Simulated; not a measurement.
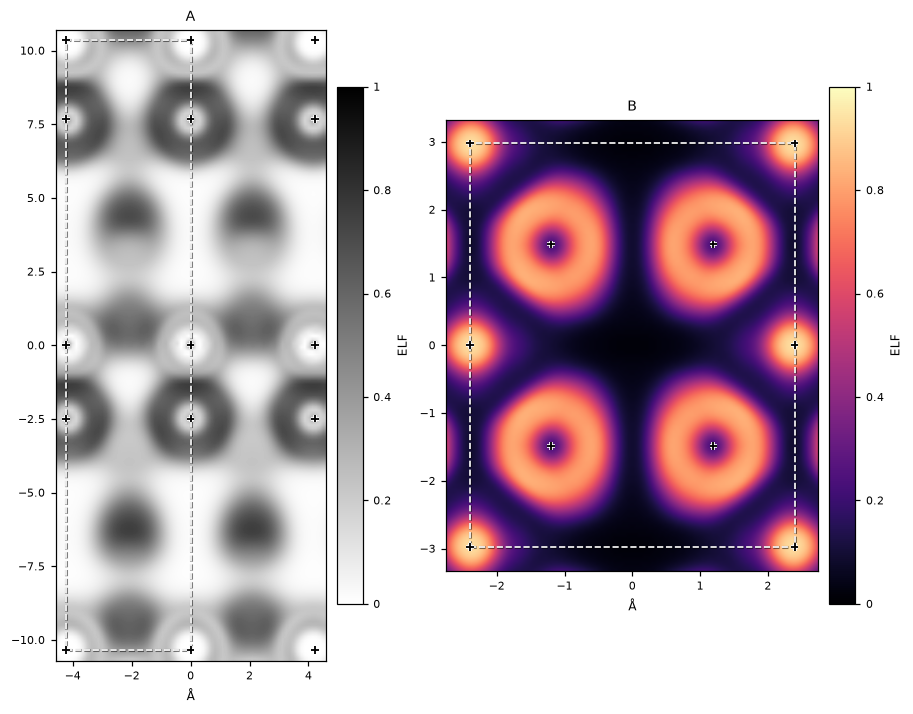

The electron localisation function of 2 systems, each on a plane through atoms (crosses mark nuclei in the plane).

Theory: DFT PBEsol, scalar-relativistic, plane waves, PAW.

System 1: CuO, the (11̄0) plane of the calculation cell. Space group P4₂/mmc; a structure from a database of computed crystals, not necessarily the ambient phase; changed on purpose from its base cell (uniaxial strain along c, a, b and atoms relaxed: -6.0 %); computed pressure about 5 GPa in this cell; computed without spin polarisation.

```
Cu O
1.0
     4.20948    0.00000    0.00000
     0.00000    4.21093    0.00000
     0.00000    0.00000    4.78673
Cu O
4 4
Direct
  0.25000 0.25000 0.50000
  0.25000 0.75000 0.00000
  0.75000 0.75000 0.50000
  0.75000 0.25000 0.00000
  0.50000 0.00000 0.75000
  0.50000 0.00000 0.25000
  0.00000 0.50000 0.75000
  0.00000 0.50000 0.25000
```

System 2: InGaAs2, the (100) plane of the conventional cell. Space group R3m; a structure from a database of computed crystals, not necessarily the ambient phase; computed pressure about −3 GPa in this cell.

```xyz
12
Lattice="4.2288 0.0000 0.0000 -2.1144 3.6623 0.0000 0.0000 0.0000 20.7015" Properties=species:S:1:pos:R:3 pbc="T T T"
In    0.0000    2.4415    6.0349
In    0.0000    0.0000   12.9356
In    2.1144    1.2207   19.8360
Ga    0.0000    0.0000    2.5833
Ga    2.1144    1.2207    9.4838
Ga    0.0000    2.4415   16.3844
As    0.0000    0.0000    0.0983
As    2.1144    1.2207    6.9988
As    0.0000    2.4415   13.8994
As    0.0000    2.4415    3.3592
As    0.0000    0.0000   10.2597
As    2.1144    1.2207   17.1603
```

> Which map belongs to which system?

Panel A is system 2, InGaAs2: the plane holds In, Ga and As. Ga–As (2.49 Å): the ELF peaks at about 0.75 between the atoms. Panel B is system 1, CuO: the plane holds Cu and O. Cu–O (1.91 Å): the ELF peaks at about 0.85 in the valence shell of O, 0.6 Å from its nucleus, and is about 0.20 at the midpoint; no shared electron pair shows on this line.

Wall times: PBEsol single point (4 atoms), 77 s; PBEsol cell relaxation (8 atoms), 5.1 min. They ran on one thread of virtual AMD Turin (Zen 5). Launch command: `dft run input.yaml --threads 1 --pin off --max-ram 2560MiB --backend cpu --events-out ev --progress --plain --runs-dir out`. Each time covers all that its run computed. The hosts were shared with other jobs. The program was a development build.
